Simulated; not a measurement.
Run report: PtS2, single-point calculation (part 2 of 2)

The same run, continued: PtS2 (P-3m1, 6 atoms in the cell); DFT LDA+U+J, scalar-relativistic, plane waves, PAW, U = 5 eV, J = 0.9 eV on Pt atom 1 d; U = 5 eV, J = 0.9 eV on Pt atom 4 d, spin-polarised; cutoff 420 eV, 6×6×2 k-mesh, Gaussian smearing of 0.05 eV, collinear spins. The structure derives from an entry of the Crystallography Open Database. It belongs to a series of runs on one base structure; here: ferromagnetic start, free, natural orbitals of the symmetric run filled by rank.

Geometry of the input (Å; fractional positions):
```
3.5432  0.0000  0.0000
-1.7716  3.0685  0.0000
0.0000  0.0000  10.0776
Pt 0.0000  0.0000  0.0000
S  0.3333  0.6667  0.1250
S  0.6667  0.3333  0.3750
Pt 0.0000  0.0000  0.5000
S  0.3333  0.6667  0.6250
S  0.6667  0.3333  0.8750
```

```
SCF converged after 21 iterations
Magnetization: -0.0000 μB (30.0000 up, 30.0000 down)
Absolute magnetization: 0.0000 μB (∫|ρ↑−ρ↓|, with the PAW one-centre terms)
Spin contamination: 0.0000 ħ² per cell (⟨S²⟩ above its minimum at these occupations)
Per-site moments (μB) at R_I (Å): [(-7.503424850863275e-7, 0.9909962422775785), (2.1336654203393094e-7, 0.9909962422775785), (2.1336654207712146e-7, 0.9909962422775785), (-7.503424850863275e-7, 0.9909962422775785), (2.1336654203393086e-7, 0.9909962422775785), (2.1336654207712146e-7, 0.9909962422775787)]
Free energy (F): -27966.642965 eV
Harris-Foulkes:  -27966.642965 eV  (|F-HF|=4.37e-11)
Internal energy: -27966.642965 eV  (E = F + TS)
E sigma→0 (E₀):  -27966.642965 eV
Entropy (-TS):   -0.000000 eV (-0.000 meV/atom)
Fermi energy:    10.948673 eV
--- Per-component energies (eV) ---
  E_band       = -659.429858
  E_kinetic    = 1703.374904
  E_local      = -6041.201237  (includes V_loc(G=0)·N_el)
  E_nonlocal   = 530.832917
  E_hartree    = 2371.345421
  E_xc         = -905.058213
  E_vxc        = -955.528295  (∫ρ·V_xc dr)
  E_hubbard    = 3.852368  (on-site DFT+U / exact-exchange correction)
  E_vhub       = -27.962132  (the Hubbard potential's part of the band-sum identity)
  E_paw        = -20630.018133  (= ΣΔE_a)
  E_vpaw       = -611.636291  (= ΣTr[D̂ρ^β])
  E_aug_tail   = 0.000351  (compensation charges beyond the density's cutoff)
  E_ewald      = -5001.311871
  E_core_change = 1.540529  (= ΣΔE_core)
  E_smearing   = -0.000000  (= −TS)
  E_closure    = 0.000000  (closes the sum)
  Σ components = -27966.642965   (vs F -27966.642965, Δ=0.00e0)
--- DFT+U+J on-site energies (Liechtenstein; fll double counting; per corrected site; eV) ---
  site 0 (l=d): U=5.0000  J=0.9000  Tr N=8.6992  E_int=156.257473  E_dc=154.331289  E_U=1.926184
  site 3 (l=d): U=5.0000  J=0.9000  Tr N=8.6992  E_int=156.257473  E_dc=154.331289  E_U=1.926184
--- Specified on-site occupations, and those of the state reported ---
  electrons in the specified blocks: 11.8000 specified, 17.3985 found
  site 3 (l=d) ↓: largest change of an orbital's occupation 0.9633; electrons 1.0500 specified, 4.3496 found; spectral distance 1.6674
  site 0 (l=d) ↓: largest change of an orbital's occupation 0.9633; electrons 1.0500 specified, 4.3496 found; spectral distance 1.6674
  site 3 (l=d) ↑: largest change of an orbital's occupation 0.2697; electrons 4.8500 specified, 4.3496 found; spectral distance 0.3821
  site 0 (l=d) ↑: largest change of an orbital's occupation 0.2697; electrons 4.8500 specified, 4.3496 found; spectral distance 0.3821
--- Forces (eV/Å), atoms counted from 1 ---
  atom   1  Pt    -0.00000000     0.00000000     0.00000000
  atom   2  S     -0.00000000     0.00000021    -0.54894790
  atom   3  S      0.00000000    -0.00000021     0.54894790
  atom   4  Pt    -0.00000000     0.00000000     0.00000000
  atom   5  S     -0.00000000     0.00000021    -0.54894790
  atom   6  S      0.00000000    -0.00000021     0.54894790
  max |Σ_I F_I| component: 1.11e-16 eV/Å
--- Stress (GPa, compression-positive) ---
       -4.278862      -0.000000      -0.000000
       -0.000000      -4.278852      -0.000001
       -0.000000      -0.000000      -6.191602
  P = ⅓ Tr σ = -4.9164 GPa (-49.164 kbar)
--- Band table (eV; the first three rows and the last of 52) ---
  k-point 0 ↑: bands = ["-88.2200", "-88.2200", "-42.3681", "-42.3681", "-42.3681", "-42.3681", "-42.3106", "-42.3106", "-4.4523", "-3.9642", "-2.6044", "-1.5978", "2.9974", "3.7683", "3.7684", "3.8026", "3.8026", "4.1941", "5.5802", "5.5802", "5.6187", "5.6188", "7.7237", "7.8289", "9.1310", "9.3566", "9.3566", "9.6823", "9.6823", "10.7935", "12.3976", "12.3976", "13.0968", "13.0968", "15.1471", "15.8301", "16.1974", "17.5683", "18.3375", "18.3375", "18.6618"]
  k-point 1 ↑: bands = ["-88.2200", "-88.2200", "-42.3682", "-42.3682", "-42.3682", "-42.3682", "-42.3106", "-42.3106", "-4.2540", "-4.2540", "-2.0792", "-2.0792", "3.5847", "3.5847", "3.7853", "3.7853", "3.7853", "3.7853", "5.5993", "5.5993", "5.5993", "5.5993", "7.7588", "7.7588", "9.5085", "9.5085", "9.5085", "9.5085", "9.9567", "9.9567", "12.7438", "12.7438", "12.7438", "12.7438", "15.5580", "15.5580", "16.7604", "16.7604", "18.5483", "18.5483", "18.5483"]
  k-point 2 ↑: bands = ["-88.2199", "-88.2198", "-42.3739", "-42.3739", "-42.3696", "-42.3696", "-42.3099", "-42.3099", "-4.1089", "-3.6290", "-2.6106", "-1.7887", "3.3499", "3.5871", "3.9056", "4.0565", "4.0806", "4.4147", "5.2908", "5.3889", "5.4501", "5.4502", "7.3120", "7.5929", "8.5854", "8.8982", "9.4352", "9.4435", "10.2161", "10.2321", "11.6886", "12.1033", "12.4144", "12.4982", "16.4243", "16.5450", "17.0178", "17.5431", "18.3151", "18.6691", "19.4616"]
  k-point 25 ↓: bands = ["-88.2196", "-88.2196", "-42.3879", "-42.3879", "-42.3769", "-42.3769", "-42.3077", "-42.3077", "-2.7704", "-2.5398", "-2.4876", "-2.2169", "3.2327", "3.3235", "4.0471", "4.1897", "4.7928", "4.8796", "5.2526", "5.3910", "6.0050", "6.1117", "6.5110", "6.5199", "6.9943", "7.5482", "7.7764", "8.1985", "8.8373", "9.4400", "11.3826", "11.7694", "12.3858", "12.6625", "16.1214", "16.2027", "17.5298", "17.7381", "18.4714", "18.9095", "19.4080"]
Occupation matrices written to [file]
--- Löwdin populations: 6 sites ---
  site symbol       q [e]    m [muB]
     0     Pt     17.4454    -0.0000
     1      S      6.1686     0.0000
     2      S      6.1686     0.0000
     3     Pt     17.4454    -0.0000
     4      S      6.1686     0.0000
     5      S      6.1686     0.0000
  spilling = 0.007248 (of n_electrons = 60.000000)
--- Occupation matrices: 2 shells (run DFT+U table (all-electron-ortho-atomic); ε = 5.89e-4) ---
  Pt0 d_5D: site group D3d (-3m)
  Pt0 d_5D up     Tr n = 4.3496  λ = 0.700 0.700 0.983 0.983 0.983  [2× yz 0.32 (Eg 1.00) Eg(1.00) | z2 1.00 (T2g 1.00) A1g(1.00) | 2× x2-y2 0.32 (T2g 1.00) Eg(1.00)]
  Pt0 d_5D dn     Tr n = 4.3496  λ = 0.700 0.700 0.983 0.983 0.983  [2× xz 0.32 (Eg 1.00) Eg(1.00) | z2 1.00 (T2g 1.00) A1g(1.00) | 2× xy 0.32 (T2g 1.00) Eg(1.00)]
  specified occupation → Pt0 d_5D up: matrix, ‖Δ‖_F = 0.3821, Tr Δ = +0.5004, displaced = 0.2892, d_λ = 0.3821; orbital distance = 0.0000
  specified occupation → Pt0 d_5D dn: matrix, ‖Δ‖_F = 1.6674, Tr Δ = -3.2996, displaced = 1.6498, d_λ = 1.6674; orbital distance = 0.7071
  Pt3 d_5D: site group D3d (-3m)
  Pt3 d_5D up     Tr n = 4.3496  λ = 0.700 0.700 0.983 0.983 0.983  [2× yz 0.32 (Eg 1.00) Eg(1.00) | z2 1.00 (T2g 1.00) A1g(1.00) | 2× x2-y2 0.32 (T2g 1.00) Eg(1.00)]
  Pt3 d_5D dn     Tr n = 4.3496  λ = 0.700 0.700 0.983 0.983 0.983  [2× xz 0.32 (Eg 1.00) Eg(1.00) | z2 1.00 (T2g 1.00) A1g(1.00) | 2× xy 0.32 (T2g 1.00) Eg(1.00)]
  specified occupation → Pt3 d_5D up: matrix, ‖Δ‖_F = 0.3821, Tr Δ = +0.5004, displaced = 0.2892, d_λ = 0.3821; orbital distance = 0.0000
  specified occupation → Pt3 d_5D dn: matrix, ‖Δ‖_F = 1.6674, Tr Δ = -3.2996, displaced = 1.6498, d_λ = 1.6674; orbital distance = 0.7071
  Tr n, λ and their labels are of the run-group-symmetrised matrices; stabiliser: 48 of 48 elements of G0×{1,Θ} (closed), max defect 2.5e-6 at τ = 1.2e-4
```

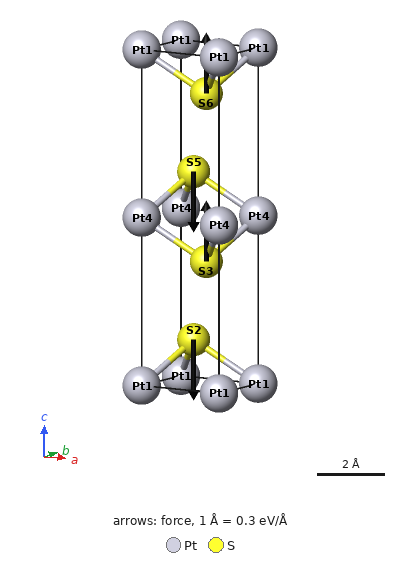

**Figure 1.** Forces on the atoms as black arrows (ball-and-stick view of the cell of the calculation, seen at an oblique angle; atoms are numbered from 1 in the order of the input). The largest act on all 4 S atoms (0.55 eV/Å). The geometry is not a stationary point of this energy.

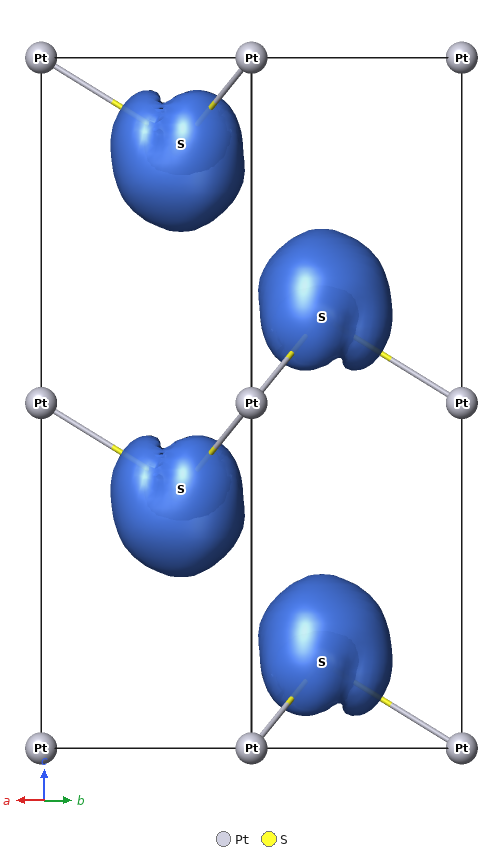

**Figure 2.** Isosurface of the ELF at 0.75 (blue), seen along [110]. Only the valence region is drawn (cores and ρ < 0.01 e/Å³ removed). Sticks mark near contacts. The outline is the calculation cell. Profiles from the grid: Pt–S (2.40 Å): the ELF is about 0.45 at the midpoint. The plotted fields are those of the smooth pseudo-waves, so they aren't physical inside the PAW spheres.

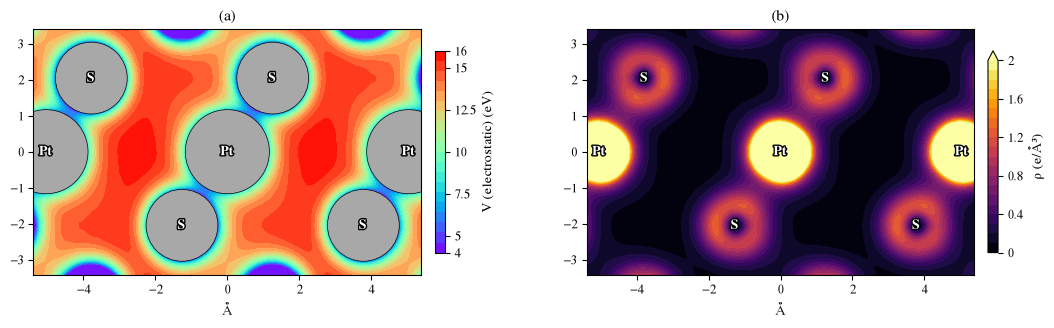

**Figure 3.** (a) electrostatic potential (local pseudopotential plus Hartree) felt by an electron; (b) valence pseudo-density on the (110) plane of the calculation cell. Grey discs, where drawn, cover atomic cores. The section cuts through Pt and S sites. Pt–S (2.40 Å): the density is about 0.65 e/Å³ at the midpoint. Away from the nuclei the density in this plane falls to 0.02 e/Å³ at its lowest. Outside the cores the potential energy rises away from the atoms and is highest about 2.3 Å from the nearest atoms; outside the discs it spans about 11 eV, and its zero is arbitrary.

Results in brief:

| quantity | value |
| --- | --- |
| outcome | converged |
| space group (tolerance 0.01 Å) | P-3m1 (164) |
| electrons treated | 60 |
| free energy | −27966.6430 eV |
| Fermi energy | 10.949 eV |
| gap on the k-point mesh | 0.32 eV |
| net moment of the cell | 0.00 μB |
| integrated absolute moment | 0.00 μB |
| pressure | −4.92 GPa |
| largest force (length of the vector) | 0.549 eV/Å |
| hardware | 4 threads of Arm Neoverse V2, 24 GiB of memory available, shared host |
| wall time | 8.3 s (CPU time 31 s) |
| peak memory | 0.56 GiB |

Notes:

The program warns: starting moments were lost or changed; the typed occupations were not kept; the occupation matrices lower the symmetry. Spin–orbit coupling is left out, which matters for Pt.
